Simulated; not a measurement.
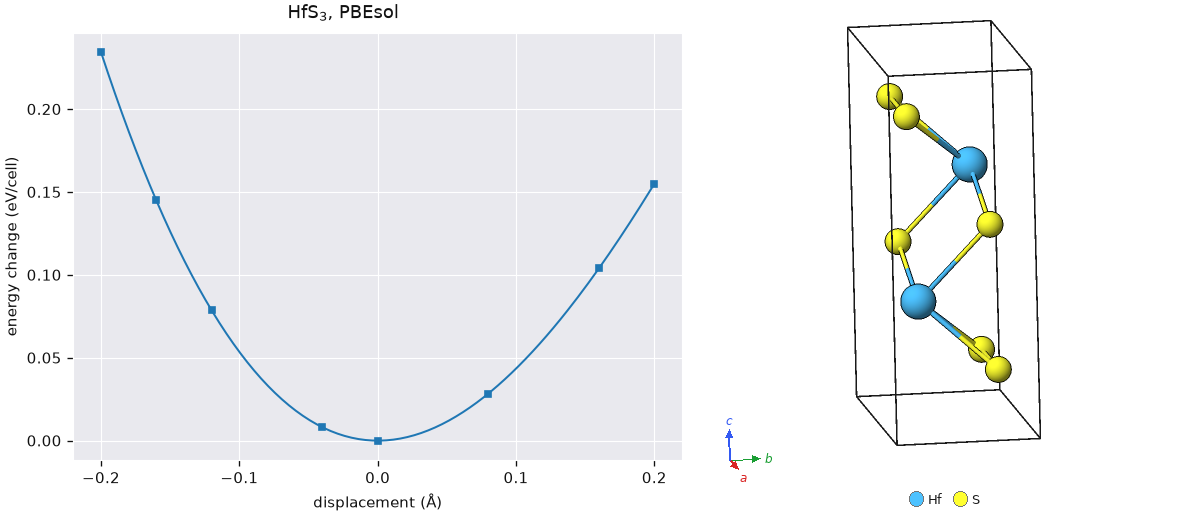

The plot gives the computed energy change against displacement for HfS₃, space group P2_1/m (No. 11). The cell is drawn beside the plot.

Structure:
```xyz
8
Lattice="5.0389 0.0000 0.0178 0.0000 3.5680 0.0000 -1.1521 0.0000 9.0059" Properties=species:S:1:pos:R:3 pbc="T T T"
Hf    0.6785    2.6760    5.8826
Hf    3.2083    0.8920    3.1411
S     4.2594    2.6760    1.6058
S    -0.3726    0.8920    7.4179
S     0.6854    0.8920    4.0269
S     3.2014    2.6760    4.9968
S     1.7189    0.8920    7.4280
S     2.1679    2.6760    1.5957
```

Calculation: one atom of a crystal moved along a line, all else fixed, by plane-wave density functional theory with PAW datasets, free energies less that of the undisturbed cell, pressure positive in compression; scalar-relativistic. Level: PBEsol, no spin polarisation.

wave cutoff 420 eV; k mesh 6×8×4; occupations Gaussian; smearing width 0.05 eV; k shift (0, 0, 0) (mesh steps); start relaxed; moved atom 7; direction (0.7071, −0.7071, 0) (Cartesian unit vector).

From this curve and the settings, what does the calculation give for the force along the direction (sum over moved atoms), pressure and gap on the k mesh at the same points?

The force along the direction (sum over moved atoms) falls from 2.54 eV/Å at displacement −0.20 Å to −1.37 eV/Å at 0.20 Å, and changes sign near 0.00 Å. The pressure falls from 2.301 GPa at displacement −0.20 Å to −1.294 GPa at 0.20 Å, and changes sign near 0.00 Å. The gap on the k mesh stays open and runs from 0.890 eV at displacement −0.20 Å to 0.504 eV at 0.20 Å.

```tsv
displacement (Å)	force along the direction (sum over moved atoms) (eV/Å)	pressure (GPa)	gap on the k mesh (eV)
-0.20	2.54	2.301	0.890
-0.16	1.94	1.745	0.884
-0.12	1.38	1.239	0.881
-0.04	0.41	0.371	0.883
0.00	0.00	0.002	0.887
0.08	-0.68	-0.618	0.888
0.16	-1.18	-1.099	0.627
0.20	-1.37	-1.294	0.504
```

Timing: 8 of the runs behind this (PBEsol single point; inputs of 8 atoms) needed 25 to 62 s of wall time each (median 48 s), on 2 threads of Arm Neoverse V1. Launch command: `dft run input.yaml --threads 2 --pin off --max-ram 5120MiB --backend cpu --events-out ev --progress --plain --runs-dir out`. The hosts were shared, and the program was a development build.
